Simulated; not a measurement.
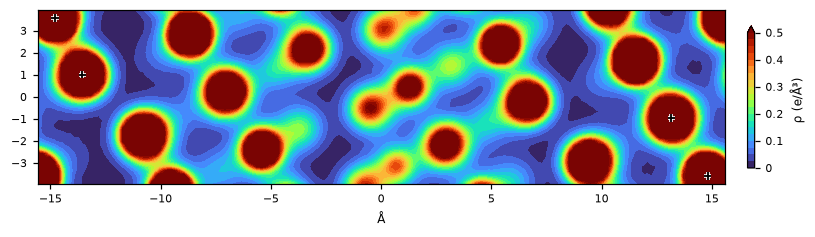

The valence pseudo-density on a plane through atoms (crosses mark nuclei in the plane).

Theory: DFT r2SCAN, scalar-relativistic, plane waves, PAW.

Candidates:
A. ZrO2, a = 4.01 Å, b = 4.01 Å, c = 10.70 Å, α = 90.00°, β = 90.00°, γ = 90.00°. Space group I4₁/amd; a structure from a database of computed crystals, not necessarily the ambient phase.
B. Si2Mo, a = 3.20 Å, b = 3.20 Å, c = 7.82 Å, α = 90.00°, β = 90.00°, γ = 90.00°. Space group I4/mmm; computed without spin polarisation.
C. Bi2Se3, a = 4.16 Å, b = 4.16 Å, c = 30.17 Å, α = 90.00°, β = 90.00°, γ = 120.00°. Space group R-3m; a structure from a database of computed crystals, not necessarily the ambient phase.

> Which system is this?

Candidate C: Bi2Se3 on the (111) plane of the conventional cell, which holds Bi and Se. Bi–Se (2.86 Å): ρ is about 0.34 e/Å³ halfway. Bi–Se (3.09 Å): ρ at the midpoint is about 0.22 e/Å³.

Wall-clock times: r2SCAN single point (12 atoms), 34 s; r2SCAN cell relaxation (2 runs, 3 to 5 atoms), 2.5 to 3 min each. They ran on one thread of various Arm Neoverse and Intel Xeon processors. Each time covers all that its run computed. The hosts were shared with other jobs. The program was a development build.
